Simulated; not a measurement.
# CoO: a failed or faulty run and its cure

System: CoO (2 atoms in the cell).
Method of run 1: DFT PBEsol, scalar-relativistic, plane waves, PAW.

The structure derives from an entry of the Crystallography Open Database. Text and figures count atoms from 1; the logs count them from 0 in places.

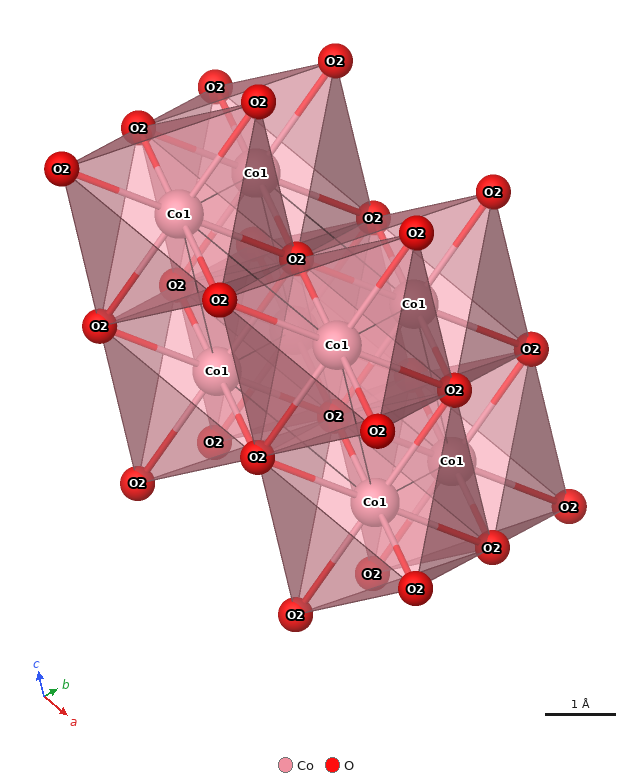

**Figure 1.** The input geometry (polyhedral view of the cell of the calculation, seen slightly off an axis; polyhedra are completed across the faces of the cell; atoms are numbered from 1 in the order of the input). An atom can appear more than once, as a periodic image.

The input, run 1:
```yaml
crystal:
  lattice:
    - [-1.5080001529, 1.5080001529, 2.1072499549]
    - [1.5080001529, -1.5080001529, 2.1072499549]
    - [1.5080001529, 1.5080001529, -2.1072499549]
  atoms:
    - { symbol: Co, position: [0.0, 0.0, 0.0], spin: 2.74 }
    - { symbol: O, position: [0.5, 0.5, 0.0], spin: 0.38 }
basis:
  ecutwfc: 420
kpoints:
  mp_grid: { grid: [20, 20, 20] }
  mesh: [4, 4, 4]
hamiltonian:
  xc: pbesol
scf:
  occupations: { method: gaussian, width: 0.1 }
output:
  forces: true
  stress: true
  eigenvalues: true
  populations: true
magnetization:
  spin_polarized: true
```

Launched with:
```bash
dft run input.yaml --threads 1 --pin off --max-ram 2560MiB --backend cpu --events-out ev --progress --plain --runs-dir out
```

Hardware: 1 thread of Intel Xeon @ 2.50GHz (Skylake/Cascade Lake), 189 GiB of memory available, shared host.

Output (run 1):
```
Error: YAML parse error: error: line 13 column 3: unknown field `mesh`, expected one of mp_grid, list, band_path, initial_grid, further_shifts
  --> <input>:13:3
   |
11 | kpoints:
12 |   mp_grid: { grid: [20, 20, 20] }
13 |   mesh: [4, 4, 4]
   |   ^ unknown field `mesh`, expected one of mp_grid, list, band_path, initial_grid, further_shifts
14 | hamiltonian:
15 |   xc: pbesol
   |
```

> Diagnose this run and give a change of the input that cures it.

The program refused the input: “YAML parse error: error: line 13 column 3: unknown field `mesh`, expected one of mp_grid, list, band_path, initial_grid, further_shifts --> <input>:13:3 | 11 | kpoints: 12 | mp_grid: { grid: [20, 20, 20] } 13 | mesh: [4, 4, 4] | ^ unknown field `mesh`, expected one of mp_grid, list, band_path, initial_grid, …”

A run of the same system that converges differs from this input as follows (lines with − go, lines with + come):
```diff
-  mesh: [4, 4, 4]
+  eigensolver: { kind: davidson }
```

Output, shortened to warnings, some set-up lines, iterations and results (run 2):
```
Basis set: ecut = 420 eV, 339 PW (Γ), exchange–correlation on 48×48×48 points (8 copies of the dense FFT grid, shifted against one another)
Symmetry: 16 space group operations
k-points: 641 of 8000
Initial density: superposition of atomic densities (chi_scale 0.1, normalization cell, long waves kept (reshape's long-wave potential 0.00 eV rms))
[...]
SCF iter   1: F=—  HF=-5651.359624 eV  |F-HF|=—  |Δ(HF+E_count)|=         —  Δρ=1.78e-1 (↑8.25e-2 ↓1.78e-1)  dr2=8.11e0  dr2_m=1.02e0  M=1.995 μB ∫|m|=1.995 μB  β_m=0.30  …
SCF iter   2: F=—  HF=-5651.221856 eV  |F-HF|=—  |Δ(HF+E_count)|=   1.38e-1  Δρ=7.06e-2 (↑3.80e-2 ↓7.06e-2)  dr2=1.73e0  dr2_m=1.47e-1  M=2.278 μB ∫|m|=2.280 μB  β_m=0.39  …
SCF iter   3: F=—  HF=-5651.528333 eV  |F-HF|=—  |Δ(HF+E_count)|=   3.06e-1  Δρ=4.14e-2 (↑2.42e-2 ↓4.14e-2)  dr2=1.12e-1  dr2_m=1.18e-1  M=2.680 μB ∫|m|=2.685 μB  β_m=0.50  …
SCF iter   4: F=—  HF=-5651.991094 eV  |F-HF|=—  |Δ(HF+E_count)|=   4.63e-1  Δρ=5.04e-2 (↑2.17e-2 ↓5.04e-2)  dr2=2.07e-1  dr2_m=1.79e-1  M=2.876 μB ∫|m|=2.885 μB  β_m=0.69  …
SCF iter   5: F=—  HF=-5652.232496 eV  |F-HF|=—  |Δ(HF+E_count)|=   2.41e-1  Δρ=1.45e-2 (↑1.45e-2 ↓9.55e-3)  dr2=4.57e-2  dr2_m=1.31e-2  M=2.966 μB ∫|m|=2.979 μB  β_m=0.69  …
SCF iter   6: F=—  HF=-5652.259740 eV  |F-HF|=—  |Δ(HF+E_count)|=   2.72e-2  Δρ=8.75e-3 (↑5.30e-3 ↓8.75e-3)  dr2=7.57e-3  dr2_m=6.53e-3  M=2.958 μB ∫|m|=2.974 μB  β_m=0.68  …
SCF iter   7: F=—  HF=-5652.261983 eV  |F-HF|=—  |Δ(HF+E_count)|=   2.24e-3  Δρ=4.24e-3 (↑1.09e-3 ↓4.24e-3)  dr2=2.49e-3  dr2_m=7.27e-4  M=2.954 μB ∫|m|=2.970 μB  β_m=0.69  …
SCF iter   8: F=—  HF=-5652.262115 eV  |F-HF|=—  |Δ(HF+E_count)|=   1.33e-4  Δρ=8.48e-4 (↑1.69e-4 ↓8.48e-4)  dr2=9.58e-5  dr2_m=3.01e-5  M=2.954 μB ∫|m|=2.971 μB  β_m=0.84  …
SCF iter   9: F=—  HF=-5652.262114 eV  |F-HF|=—  |Δ(HF+E_count)|=   1.15e-6  Δρ=1.91e-4 (↑1.04e-4 ↓1.91e-4)  dr2=2.18e-6  dr2_m=3.56e-6  M=2.955 μB ∫|m|=2.972 μB  β_m=0.92  …
SCF iter  10: F=—  HF=-5652.262115 eV  |F-HF|=—  |Δ(HF+E_count)|=   7.61e-7  Δρ=4.22e-5 (↑2.42e-5 ↓4.22e-5)  dr2=9.42e-8  dr2_m=1.24e-7  M=2.955 μB ∫|m|=2.972 μB  β_m=0.96  …
SCF iter  11: F=—  HF=-5652.262115 eV  |F-HF|=—  |Δ(HF+E_count)|=   5.12e-8  Δρ=3.93e-5 (↑1.35e-5 ↓3.93e-5)  dr2=1.73e-7  dr2_m=1.03e-7  M=2.955 μB ∫|m|=2.972 μB  β_m=0.98  …
SCF iter  12: F=—  HF=-5652.262115 eV  |F-HF|=—  |Δ(HF+E_count)|=   6.78e-9  Δρ=5.01e-6 (↑3.32e-6 ↓5.01e-6)  dr2=1.03e-9  dr2_m=2.20e-9  M=2.955 μB ∫|m|=2.972 μB  β_m=0.99  …
SCF iter  13: F=-5652.262115 eV  HF=-5652.262115 eV  |F-HF|=8.01e-10  |Δ(HF+E_count)|=  8.49e-10  Δρ=2.28e-6 (↑1.61e-6 ↓2.28e-6)  dr2=9.95e-10  dr2_m=4.60e-10  M=2.955 μB …
SCF 1 converged in 13 iterations: F = -5652.262115 eV  dr2 = 9.95e-10
  Residual-converged pass: ⟨swp⟩=1.3  Hψ=23485  notcnv=0  max |occ|·‖R‖ = 6.7e-6 eV (tolerance 6.7e-6 eV)  dr2=9.95e-10  dr2_m=4.60e-10  dr2_onsite=4.50e-10  max |Δocc| = 2.8e-11
the search or the solves at the SCF's close seem to have found levels that the self-consistency loop had missed (the run counts 3). By its estimate they hold under 1e-12 electrons; where the run keeps them, the occupations were computed again with them
SCF converged after 13 iterations
Magnetization: 2.9554 μB (12.9777 up, 10.0223 down)
Absolute magnetization: 2.9722 μB (∫|ρ↑−ρ↓|, with the PAW one-centre terms)
Spin contamination: 0.0075 ħ² per cell (⟨S²⟩ above its minimum at these occupations)
Per-site moments (μB) at R_I (Å): [(2.491421706147385, 0.8692406063962499), (0.3409410836949772, 0.8692406063962499)]
Free energy (F): -5652.262115 eV
Harris-Foulkes:  -5652.262115 eV  (|F-HF|=8.01e-10)
Internal energy: -5652.242837 eV  (E = F + TS)
E sigma→0 (E₀):  -5652.252476 eV
Entropy (-TS):   -0.019278 eV (-9.639 meV/atom)
Fermi energy:    13.972862 eV
--- Per-component energies (eV) ---
  E_band       = -303.913460
  E_kinetic    = 616.815321
  E_local      = -3419.520731  (includes V_loc(G=0)·N_el)
  E_nonlocal   = 515.683381
  E_hartree    = 1400.955391
  E_xc         = -226.205443
  E_vxc        = -292.216487  (∫ρ·V_xc dr)
  E_paw        = -1638.206767  (= ΣΔE_a)
  E_vpaw       = -526.587569  (= ΣTr[D̂ρ^β])
  E_aug_tail   = 0.002443  (compensation charges beyond the density's cutoff)
  E_ewald      = -2901.990140
  E_core_change = 0.223707  (= ΣΔE_core)
  E_smearing   = -0.019278  (= −TS)
  E_closure    = -0.000000  (closes the sum)
  Σ components = -5652.262115   (vs F -5652.262115, Δ=0.00e0)
--- Forces (eV/Å), atoms counted from 1 ---
  atom   1  Co     0.00000000    -0.00000000    -0.00000000
  atom   2  O     -0.00000000     0.00000000     0.00000000
  max |Σ_I F_I| component: 3.94e-31 eV/Å
--- Stress (GPa, compression-positive) ---
       -9.223313       0.000000      -0.000000
        0.000000      -9.223313       0.000000
        0.000000       0.000000      -8.871853
  P = ⅓ Tr σ = -9.1062 GPa (-91.062 kbar)
--- Löwdin populations: 2 sites ---
  site symbol       q [e]    m [muB]
     0     Co     15.9203     2.5322
     1      O      6.9509     0.4296
  spilling = 0.005597 (of n_electrons = 23.000000)
```

The two runs side by side:

| quantity | run 1 | run 2 |
| --- | --- | --- |
| outcome | refused | converged |
| free energy per atom (eV) | – | −2826.1311 |
| gap on the mesh (eV) | – | 0.00 |
| net moment of the cell (μB) | – | 2.96 |
| absolute moment of the cell (μB) | – | 2.97 |
| pressure (GPa) | – | −9.11 |
| volume per atom (Å³) | – | 9.58 |
| largest force (eV/Å) | – | 0.000 |
| SCF iterations | – | 13 |
| irreducible k-points | – | 641 |
| plane waves at Γ | – | 339 |

Notes on run 2: The cell is under a tension of 9.1 GPa at this level, so it is not at its volume of zero pressure.
